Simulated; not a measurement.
A series of calculations on ScPd$_{3}$

Part 1: Relaxation

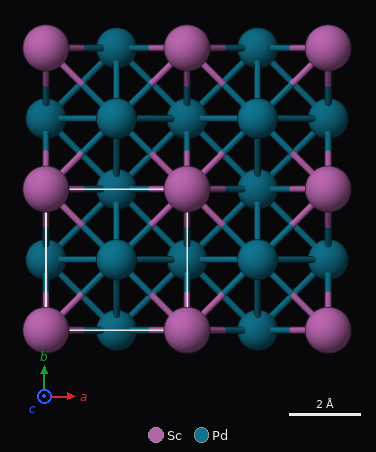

A crystal of ScPd3 (set up in P4/mmm), before the relaxation. The picture is a ball-and-stick view of the cell of the calculation, repeated 2 × 2 × 1 with one cell outlined, seen along the c axis.

Case: uniaxial strain along c of -4.0 %; a, b and atoms relaxed.

All numbers below come from DFT PBEsol, scalar-relativistic, plane waves, PAW.

The input:
```yaml
crystal:
  lattice:
    - [3.9823125949, 0.0, 0.0]
    - [0.0, 3.9823125949, 0.0]
    - [0.0, 0.0, 3.7851684071]
  atoms:
    - { symbol: Sc, position: [0.0, 0.0, 0.0] }
    - { symbol: Pd, position: [0.0, 0.5, 0.5] }
    - { symbol: Pd, position: [0.5, 0.0, 0.5] }
    - { symbol: Pd, position: [0.5, 0.5, 0.0] }
basis:
  ecutwfc: 420
kpoints:
  mp_grid: { grid: [14, 14, 14] }
hamiltonian:
  xc: pbesol
scf:
  occupations: { method: gaussian, width: 0.1 }
output:
  forces: true
  stress: true
  eigenvalues: true
relax:
  adjacent_minimum: "off"
  f_tol: 0.008
  max_steps: 40
  cell: { stress_tol: 0.015, fix: [c, angles] }
```

Command:
```bash
dft run input.yaml --threads 1 --pin off --max-ram 2560MiB --backend cpu --events-out ev --progress --plain --runs-dir out
```

**Predict the outcome.**

Over 3 accepted moves (4 points after the start) the energy falls by 1.3 meV per atom. All forces vanish by symmetry, so only the cell relaxes. The pressure goes from 3.75 to 1.53 GPa. The SCF was repeated once at an unchanged geometry on a basis and grid sized afresh for the cell, which shifted the energy by less than 0.05 meV per atom at most. The atoms keep their places relative to the cell (all moves are under 0.005 Å). The volume changes by +1.3 %, with a = b 3.982 → 4.007 Å (+0.6 %), c unchanged at 3.785 Å. Some distances before and after: Sc1–Pd4 2.816 → 2.834 Å, Pd2–Pd3 2.816 → 2.834 Å, Pd2–Pd4 2.747 → 2.756 Å, Sc1–Pd2 2.747 → 2.756 Å. The space group stays P4/mmm (No. 123).

Part 2: Relaxation

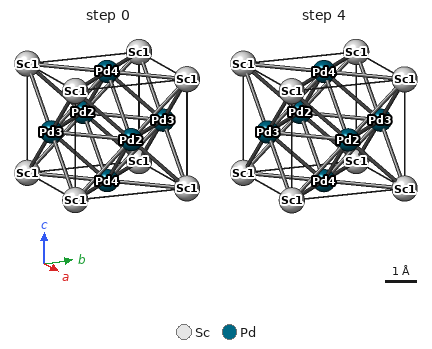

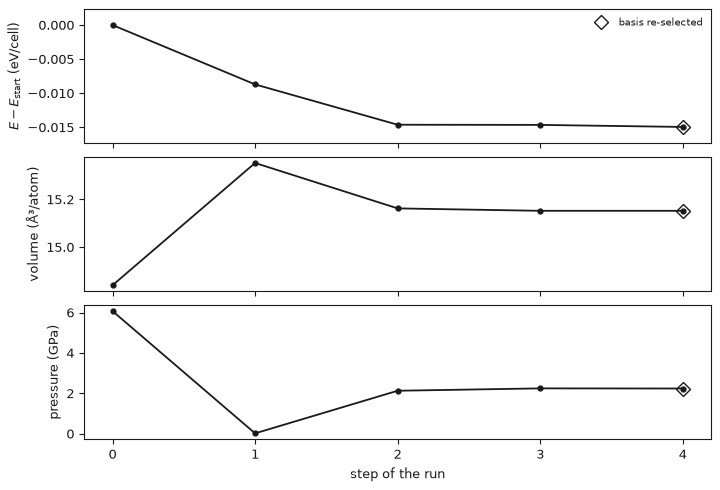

First and last geometry of a relaxation of solid ScPd3 (set up in P4/mmm), with the history of the run. A ball-and-stick model of the cell of the calculation, seen slightly off an axis.

Case: uniaxial strain along c of -6.0 %; a, b and atoms relaxed.

Theory: DFT PBEsol, scalar-relativistic, plane waves, PAW.

Input file:
```yaml
crystal:
  lattice:
    - [4.0020270137, 0.0, 0.0]
    - [0.0, 4.0020270137, 0.0]
    - [0.0, 0.0, 3.7063107319]
  atoms:
    - { symbol: Sc, position: [0.0, 0.0, 0.0] }
    - { symbol: Pd, position: [0.0, 0.5, 0.5] }
    - { symbol: Pd, position: [0.5, 0.0, 0.5] }
    - { symbol: Pd, position: [0.5, 0.5, 0.0] }
basis:
  ecutwfc: 420
kpoints:
  mp_grid: { grid: [14, 14, 14] }
hamiltonian:
  xc: pbesol
scf:
  occupations: { method: gaussian, width: 0.1 }
output:
  forces: true
  stress: true
  eigenvalues: true
relax:
  adjacent_minimum: "off"
  f_tol: 0.008
  max_steps: 40
  cell: { stress_tol: 0.015, fix: [c, angles] }
```

Launched with:
```bash
dft run input.yaml --threads 1 --pin off --max-ram 2560MiB --backend cpu --events-out ev --progress --plain --runs-dir out
```

**What do the curves and the structures tell?**

It converged. The atoms keep their places relative to the cell (all moves are under 0.005 Å). The volume changes by +2.1 %, with a = b 4.002 → 4.044 Å (+1.0 %), c unchanged at 3.706 Å. Some distances before and after: Pd2–Pd3 2.830 → 2.859 Å, Sc1–Pd4 2.830 → 2.859 Å, Pd2–Pd4 2.727 → 2.743 Å, Sc1–Pd2 2.727 → 2.743 Å. The space group stays P4/mmm (No. 123). After 3 accepted moves (4 points after the start) the energy has fallen by 14.9 meV per cell of the calculation. All forces vanish by symmetry, so only the cell relaxes. The pressure goes from 6.07 to 2.24 GPa. The SCF was repeated once at an unchanged geometry on a basis and grid sized afresh for the cell, which shifted the energy by 0.3 meV per cell of the calculation at most. The run took 3.1 min on 1 thread of Arm Neoverse V1, with other jobs on the host, peak memory 0.7 GiB.

Part 3: Series

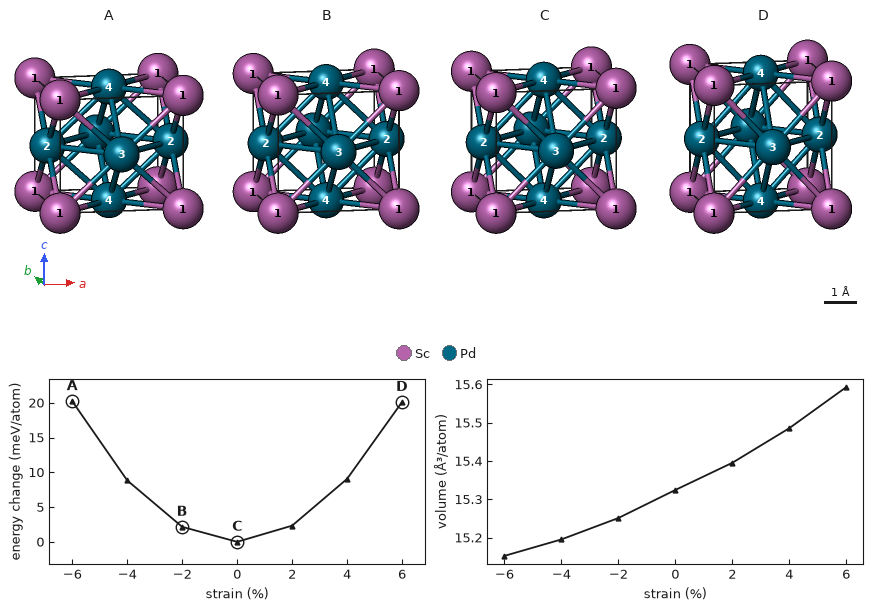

Members of a series of calculations on a crystal of ScPd3 (set up in Pm-3m), marked on the first curve. A ball-and-stick model of the cell of the calculation, seen slightly off an axis.

Computed with DFT PBEsol, scalar-relativistic, plane waves, PAW. Set-up: plane-wave cutoff 420 eV; k-point mesh 14 × 14 × 14; occupations gaussian; smearing width 0.1 eV; no spin polarisation.

Q: Describe the series.

A: Uniaxial strain along c; a, b and atoms relaxed. A (strain −6.0 %): energy change 20.2 meV/atom, volume 15.15 Å³ per atom. B (strain −2.0 %): energy change 2.2 meV/atom, volume 15.25 Å³ per atom. C (strain 0.0 %): energy change 0.0 meV/atom, volume 15.32 Å³ per atom. D (strain 6.0 %): energy change 20.1 meV/atom, volume 15.59 Å³ per atom. The rest compares A with D. The drawn cell changes as follows: a = b 4.044 → 3.863 Å (−4.5 %), c 3.706 → 4.179 Å (+12.8 %); the volume changes by +2.9 %. Among the bonded contacts that change: Pd–Sc 2.859 → 2.732 Å, Pd–Pd 2.859 → 2.732 Å, Pd–Sc 2.743 → 2.846 Å.
